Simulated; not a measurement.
## ZnS: 5 runs along one coordinate

System: ZnS (2 atoms in the cell).
Method: DFT r2SCAN, scalar-relativistic, plane waves, PAW, no spin polarisation.

The 5 runs differ only in the geometry, by a strain of the cell at fixed fractional positions. Against run 3, the strain is εxx = η and εyy = η. The structure derives from an entry of the Crystallography Open Database.

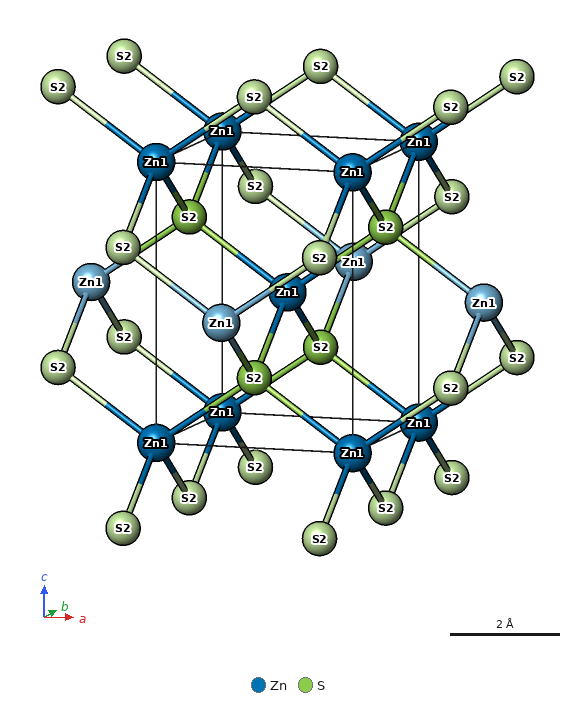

Figure 1. The structure of run 3 (ball-and-stick view of the cell 2 times as large as that of the calculation, set on its symmetry axes, seen slightly off an axis; neighbours outside the cell are drawn fainter; atoms are numbered from 1 in the order of the input). An atom can appear more than once, as a periodic image.

**Input of run 3**
```yaml
crystal:
  lattice:
    - [0.0, 2.70465, 2.6235105]
    - [2.70465, 0.0, 2.6235105]
    - [2.70465, 2.70465, 0.0]
  atoms:
    - { symbol: Zn, position: [0.0, 0.0, 0.0] }
    - { symbol: S, position: [0.75, 0.75, 0.75] }
basis:
  ecutwfc: 500
kpoints:
  mp_grid: { grid: [8, 8, 8] }
hamiltonian:
  xc: r2scan
scf:
  occupations: { method: gaussian, width: 0.05 }
output:
  forces: true
  stress: true
  eigenvalues: true
```

Command:
```bash
dft run input.yaml --threads 1 --pin off --max-ram 2560MiB --backend cpu --events-out ev --progress --plain --runs-dir out
```

Lattice vectors (Å) and fractional positions of run 3:
```
   0.000000    2.704650    2.623511
   2.704650    0.000000    2.623511
   2.704650    2.704650    0.000000
Zn  0.000000  0.000000  0.000000
S   0.750000  0.750000  0.750000
```

Run 4 differs from it as follows:
```diff
-    - [0.0, 2.70465, 2.6235105]
-    - [2.70465, 0.0, 2.6235105]
-    - [2.70465, 2.70465, 0.0]
+    - [0.0, 2.74521975, 2.6235105]
+    - [2.74521975, 0.0, 2.6235105]
+    - [2.74521975, 2.74521975, 0.0]
```

**Results, with one run withheld**

```csv
run,strain parameter η (%),"free energy per atom, from the lowest run given (meV)",pressure (GPa),gap on the mesh (eV)
1,−3.0000,29.54,7.50,3.08
2,−1.5000,9.26,4.32,2.90
3,0.0000,0.00,1.55,2.72
4,1.5000,?,?,?
5,3.0000,10.38,−2.96,2.39
```

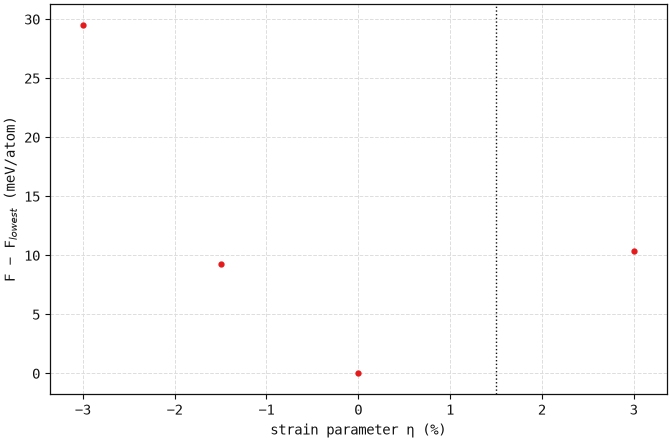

Figure 2. Free energy per atom of the runs given; the dotted line marks run 4.

Fit the runs given and predict run 4.

A quadratic polynomial in the coordinate, fitted to the 4 runs given, misses them by at most 0.30 meV per atom. With x = η + 0.3750, it reads F = 1.276 − 4.8472 x + 2.2388 x² (meV per atom). At run 4 it gives 0.06 meV per atom, and the run itself gives 0.69. The fit has its minimum at η = 0.7075 %. The fit misses that run by 0.63 meV per atom. The gap on the mesh goes, without turning, from 3.08 eV in run 1 to 2.39 eV in run 5; run 4 has 2.55 eV. These are gaps of this functional on this mesh, which can miss the band edges; they aren't the measured gap.

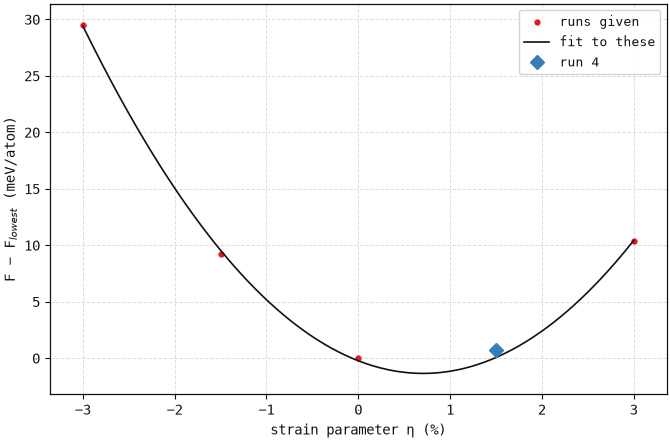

Figure 3. The fit and the withheld run.

**Output, shortened to warnings, some set-up lines, iterations and results (run 4)**
```
Basis set: ecut = 500 eV, 993 PW (Γ), exchange–correlation on 120×120×120 points (64 copies of the dense FFT grid, shifted against one another)
Symmetry: 8 space group operations
k-points: 59 of 512 (time reversal used)
Initial density: superposition of atomic densities (neutral atoms: chi_scale 0, normalization atom), corrected by the library's trained network
[...]
SCF iter   1: F=—  HF=-4233.444824 eV  |F-HF|=—  |Δ(HF+E_count)|=         —  Δρ=1.55e-2  dr2=4.68e-2  dr2_τ=6.36e-3  ethr=1.77e-3  ⟨swp⟩=5.3  Hψ=4556  notcnv=0
SCF iter   2: F=—  HF=-4233.447094 eV  |F-HF|=—  |Δ(HF+E_count)|=   2.27e-3  Δρ=4.56e-3  dr2=8.30e-3  dr2_τ=3.46e-4  ethr=2.60e-4  ⟨swp⟩=2.5  Hψ=1989  notcnv=0
SCF iter   3: F=—  HF=-4233.441955 eV  |F-HF|=—  |Δ(HF+E_count)|=   5.14e-3  Δρ=2.91e-3  dr2=1.38e-3  dr2_τ=8.48e-6  ethr=4.61e-5  ⟨swp⟩=2.0  Hψ=1475  notcnv=0
SCF iter   4: F=—  HF=-4233.442264 eV  |F-HF|=—  |Δ(HF+E_count)|=   3.09e-4  Δρ=2.37e-4  dr2=3.57e-5  dr2_τ=1.87e-6  ethr=7.66e-6  ⟨swp⟩=2.0  Hψ=1765  notcnv=0
SCF iter   5: F=—  HF=-4233.442252 eV  |F-HF|=—  |Δ(HF+E_count)|=   1.15e-5  Δρ=1.13e-4  dr2=4.62e-6  dr2_τ=5.83e-8  ethr=1.98e-7  ⟨swp⟩=2.0  Hψ=909  notcnv=0
SCF iter   6: F=-4233.442252 eV  HF=-4233.442252 eV  |F-HF|=9.05e-9  |Δ(HF+E_count)|=   5.59e-7  Δρ=7.39e-6  dr2=1.18e-8  dr2_τ=1.87e-9  ethr=5.56e-10  ⟨swp⟩=3.4  Hψ=3422  …
SCF 1 converged in 6 iterations: F = -4233.442252 eV  dr2 = 1.18e-8
SCF converged after 6 iterations
Free energy (F): -4233.442252 eV
Harris-Foulkes:  -4233.442252 eV  (|F-HF|=9.05e-9)
Internal energy: -4233.442252 eV  (E = F + TS)
E sigma→0 (E₀):  -4233.442252 eV
Fermi energy:    6.851314 eV
--- Per-component energies (eV) ---
  E_band       = -2.912577
  E_kinetic    = 237.255019
  E_local      = -2047.425302  (includes V_loc(G=0)·N_el)
  E_nonlocal   = 646.702184
  E_hartree    = 858.737257
  E_xc         = -215.617606
  E_vxc        = -147.989645  (∫ρ·V_xc dr)
  E_paw        = -2460.046304  (= ΣΔE_a)
  E_vpaw       = -416.252509  (= ΣTr[D̂ρ^β])
  E_aug_tail   = -0.000055  (compensation charges beyond the density's cutoff)
  E_vtau       = 7.323985  (kinetic-family band-sum trace: ∫τ·v_τ [+ j·A + Jᵃ·Aᵃ] dr)
  E_ewald      = -1252.755060
  E_core_change = -0.292385  (= ΣΔE_core)
  E_smearing   = -0.000000  (= −TS)
  E_closure    = 0.000000  (closes the sum)
  Σ components = -4233.442252   (vs F -4233.442252, Δ=0.00e0)
--- Forces (eV/Å), atoms counted from 1 ---
  atom   1  Zn     0.00000000    -0.00000000     0.00000000
  atom   2  S     -0.00000000     0.00000000    -0.00000000
  max |Σ_I F_I| component: 2.78e-17 eV/Å
--- Stress (GPa, compression-positive) ---
       -1.464606      -0.000000      -0.000000
       -0.000000      -1.464606      -0.000000
       -0.000000      -0.000000       0.346452
  P = ⅓ Tr σ = -0.8609 GPa (-8.609 kbar)
```

Timing: 5 timed runs behind this (r2SCAN single point; inputs of 2 atoms) needed 6.9 to 12 s of wall time each (median 12 s), on one thread of Intel Xeon at 2.5 GHz (Skylake/Cascade Lake). The hosts were shared with other jobs. The program was a development build.
